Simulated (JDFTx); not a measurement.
**Electronic-structure run of CdSe**

System: CdSe (F-43m, 2 atoms in the cell).
Method: Kohn-Sham DFT of a periodic cell, r2SCAN, SG15-PBE-1.2, no spin polarisation (JDFTx 1.7.0 (patched build)).

The structure derives from a Materials Project entry.

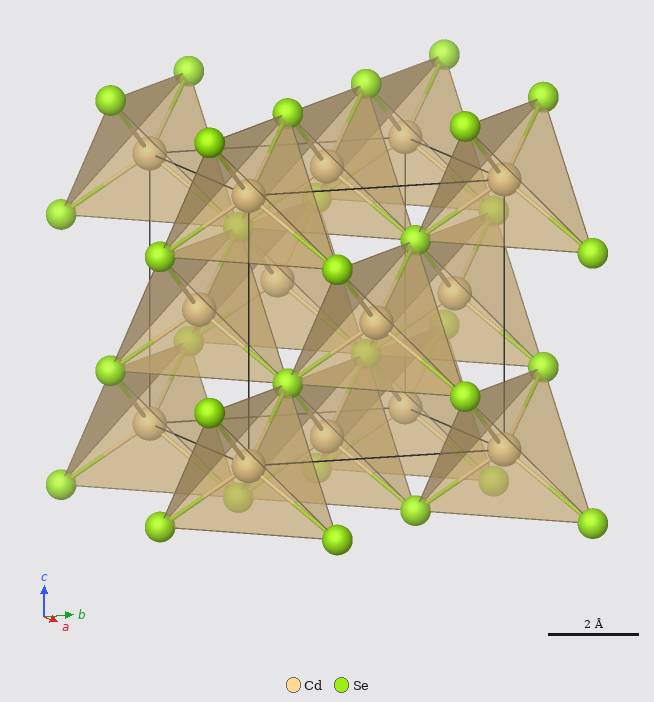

Figure 1. The input geometry (polyhedral view of the cell 4 times as large as that of the calculation, set on its symmetry axes, seen slightly off an axis; polyhedra are completed across the faces of the cell).

## The input
```
lattice \
    0.0000000000     5.8019716937     5.8019716937 \
    5.8019716937     0.0000000000     5.8019716937 \
    5.8019716937     5.8019716937     0.0000000000
coords-type Lattice
ion Cd     0.0000000000     0.0000000000     0.0000000000 1
ion Se     0.2500000000     0.2500000000     0.2500000000 1

ion-species pseudo/Cd.upf
ion-species pseudo/Se.upf
elec-cutoff 40 320
elec-ex-corr mgga-x-r2scan mgga-c-r2scan
elec-smearing Fermi 0.0018374661
elec-n-bands 19
electronic-minimize nIterations 30 energyDiffThreshold 1e-06
davidson-band-ratio 1.3
forces-output-coords Cartesian
include path.kpoints
symmetries none
fix-electron-density run.$VAR

dump-name bands.$VAR
dump End Ecomponents EigStats BandEigs Kpoints Forces
```

## File path.kpoints
```
kpoint +0.0000000000 +0.0000000000 +0.0000000000 0.020000000000
kpoint +0.0714285714 +0.0000000000 +0.0714285714 0.020000000000
kpoint +0.1428571429 +0.0000000000 +0.1428571429 0.020000000000
kpoint +0.2142857143 +0.0000000000 +0.2142857143 0.020000000000
kpoint +0.2857142857 +0.0000000000 +0.2857142857 0.020000000000
kpoint +0.3571428571 +0.0000000000 +0.3571428571 0.020000000000
kpoint +0.4285714286 +0.0000000000 +0.4285714286 0.020000000000
kpoint +0.5000000000 +0.0000000000 +0.5000000000 0.020000000000
kpoint +0.5000000000 +0.0833333333 +0.5833333333 0.020000000000
kpoint +0.5000000000 +0.1666666667 +0.6666666667 0.020000000000
kpoint +0.5000000000 +0.2500000000 +0.7500000000 0.020000000000
kpoint +0.4375000000 +0.3125000000 +0.7500000000 0.020000000000
kpoint +0.3750000000 +0.3750000000 +0.7500000000 0.020000000000
kpoint +0.3281250000 +0.3281250000 +0.6562500000 0.020000000000
kpoint +0.2812500000 +0.2812500000 +0.5625000000 0.020000000000
kpoint +0.2343750000 +0.2343750000 +0.4687500000 0.020000000000
kpoint +0.1875000000 +0.1875000000 +0.3750000000 0.020000000000
kpoint +0.1406250000 +0.1406250000 +0.2812500000 0.020000000000
kpoint +0.0937500000 +0.0937500000 +0.1875000000 0.020000000000
kpoint +0.0468750000 +0.0468750000 +0.0937500000 0.020000000000
kpoint +0.0000000000 +0.0000000000 +0.0000000000 0.020000000000
kpoint +0.0833333333 +0.0833333333 +0.0833333333 0.020000000000
kpoint +0.1666666667 +0.1666666667 +0.1666666667 0.020000000000
kpoint +0.2500000000 +0.2500000000 +0.2500000000 0.020000000000
kpoint +0.3333333333 +0.3333333333 +0.3333333333 0.020000000000
kpoint +0.4166666667 +0.4166666667 +0.4166666667 0.020000000000
kpoint +0.5000000000 +0.5000000000 +0.5000000000 0.020000000000
kpoint +0.5250000000 +0.4500000000 +0.5250000000 0.020000000000
kpoint +0.5500000000 +0.4000000000 +0.5500000000 0.020000000000
kpoint +0.5750000000 +0.3500000000 +0.5750000000 0.020000000000
kpoint +0.6000000000 +0.3000000000 +0.6000000000 0.020000000000
kpoint +0.6250000000 +0.2500000000 +0.6250000000 0.020000000000
kpoint +0.5625000000 +0.2500000000 +0.6875000000 0.020000000000
kpoint +0.5000000000 +0.2500000000 +0.7500000000 0.020000000000
kpoint +0.5000000000 +0.2916666667 +0.7083333333 0.020000000000
kpoint +0.5000000000 +0.3333333333 +0.6666666667 0.020000000000
kpoint +0.5000000000 +0.3750000000 +0.6250000000 0.020000000000
kpoint +0.5000000000 +0.4166666667 +0.5833333333 0.020000000000
kpoint +0.5000000000 +0.4583333333 +0.5416666667 0.020000000000
kpoint +0.5000000000 +0.5000000000 +0.5000000000 0.020000000000
kpoint +0.4791666667 +0.4791666667 +0.5416666667 0.020000000000
kpoint +0.4583333333 +0.4583333333 +0.5833333333 0.020000000000
kpoint +0.4375000000 +0.4375000000 +0.6250000000 0.020000000000
kpoint +0.4166666667 +0.4166666667 +0.6666666667 0.020000000000
kpoint +0.3958333333 +0.3958333333 +0.7083333333 0.020000000000
kpoint +0.3750000000 +0.3750000000 +0.7500000000 0.020000000000
kpoint +0.6250000000 +0.2500000000 +0.6250000000 0.020000000000
kpoint +0.5833333333 +0.1666666667 +0.5833333333 0.020000000000
kpoint +0.5416666667 +0.0833333333 +0.5416666667 0.020000000000
kpoint +0.5000000000 +0.0000000000 +0.5000000000 0.020000000000
```

Machine: 1 thread of Arm Neoverse V2, 24 GiB of memory available, shared host.

Run as:
```bash
jdftx -c 1 -i bands.in -o bands.out
```

## Output
```
*************** JDFTx 1.7.0 (patched build) ***************

Input parsed successfully to the following command list (including defaults):
[... the input with its defaults ...]

---------- Initializing the Grid ----------
R =
[            0      5.80197      5.80197  ]
[      5.80197            0      5.80197  ]
[      5.80197      5.80197            0  ]
unit cell volume = 390.622
G =
[   -0.54147    0.54147    0.54147  ]
[    0.54147   -0.54147    0.54147  ]
[    0.54147    0.54147   -0.54147  ]
Minimum fftbox size, Smin = [  68  68  68  ]
Chosen fftbox size, S = [  70  70  70  ]

---------- Initializing tighter grid for wavefunction operations ----------
R =
[            0      5.80197      5.80197  ]
[      5.80197            0      5.80197  ]
[      5.80197      5.80197            0  ]
unit cell volume = 390.622
G =
[   -0.54147    0.54147    0.54147  ]
[    0.54147   -0.54147    0.54147  ]
[    0.54147    0.54147   -0.54147  ]
Minimum fftbox size, Smin = [  48  48  48  ]
Chosen fftbox size, S = [  48  48  48  ]

---------- Exchange Correlation functional ----------
Initialized LibXC exchange functional 'Re-regularized SCAN exchange by Furness et al'
Initialized LibXC correlation functional 'Re-regularized SCAN correlation by Furness et al'

---------- Setting up pseudopotentials ----------
Width of ionic core gaussian charges (only for fluid interactions / plotting) set to 0

Reading pseudopotential file 'pseudo/Cd.upf':
  'Cd' pseudopotential, 'PBE' functional
  Generated using ONCVPSP code by D. R. Hamann
  20 valence electrons, 0 orbitals, 6 projectors, 602 radial grid points, with lMax = 2
  Core radius for overlap checks: 2.66 bohrs.

Reading pseudopotential file 'pseudo/Se.upf':
  'Se' pseudopotential, 'PBE' functional
  Generated using ONCVPSP code by D. R. Hamann
  6 valence electrons, 0 orbitals, 6 projectors, 602 radial grid points, with lMax = 2
  Core radius for overlap checks: 2.56 bohrs.

Initialized 2 species with 2 total atoms.

Folded 50 k-points by 1x1x1 to 50 k-points.

---------- Setting up k-points, bands, fillings ----------
No reducable k-points.
Computing the number of bands and number of electrons
Calculating initial fillings.
nElectrons:  26.000000   nBands: 19   nStates: 50

----- Setting up reduced wavefunction bases (one per k-point) -----
average nbasis = 4721.200 , ideal nbasis = 4719.987

---------- Setting up ewald sum ----------
Optimum gaussian width for ewald sums = 2.635155 bohr.
Real space sum over 1331 unit cells with max indices [  5  5  5  ]
Reciprocal space sum over 2197 terms with max indices [  6  6  6  ]

---------- Allocating electronic variables ----------
Reading n from file 'run.n' ... done
Reading tau from file 'run.tau' ... done
Initializing wave functions:  (No orbitals for LCAO)  bandwidth-limited random numbers

----------- Band structure minimization -------------
Minimization will be done independently for each quantum number.

---- Minimization of quantum number:     0  [ +0.0000000 +0.0000000 +0.0000000 ]  0.040000000 ----
BandDavidson: Iter:   0  Eband: +0.375375595752826
BandDavidson: Iter:   1  Eband: -0.016123241113683  dEband: -3.914988e-01
BandDavidson: Iter:   2  Eband: -0.205783778826931  dEband: -1.896605e-01
BandDavidson: Iter:   3  Eband: -0.257574647689538  dEband: -5.179087e-02
[... 725 lines of inner loops ...]
BandDavidson: Iter:  10  Eband: -0.266579624003852  dEband: -1.063424e-06
BandDavidson: Iter:  11  Eband: -0.266579930599339  dEband: -3.065955e-07
BandDavidson: Converged (dEband<1.000000e-06)
	FillingsUpdate:  mu: +0.259019653  nElectrons: 26.000000

Dumping 'bands.eigStats' ...
	eMin: -3.605594 at state 7 ( [ +0.500000 +0.000000 +0.500000 ] spin 0 )
	HOMO: +0.243156 at state 20 ( [ +0.000000 +0.000000 +0.000000 ] spin 0 )
	mu  : +0.259020
	LUMO: +0.272376 at state 20 ( [ +0.000000 +0.000000 +0.000000 ] spin 0 )
	eMax: +0.731443 at state 9 ( [ +0.500000 +0.166667 -0.333333 ] spin 0 )
	HOMO-LUMO gap: +0.029220
	Optical gap  : +0.029220 at state 20 ( [ +0.000000 +0.000000 +0.000000 ] spin 0 )
Done!
```

## Results in brief

```json
{"quantity": "outcome", "value": "converged"}
{"quantity": "space group (tolerance 0.01 Å)", "value": "F-43m (216)"}
{"quantity": "electrons treated", "value": "26"}
{"quantity": "gap on the band path", "value": "0.80 eV"}
{"quantity": "wall time", "value": "3.2 min"}
{"quantity": "peak memory", "value": "0.16 GiB"}
```

## Notes

Points of doubt noted for this run: coarse mesh; metagga forces on grid. The k-point mesh may be coarse for a cell of this size, so the results may not be converged.
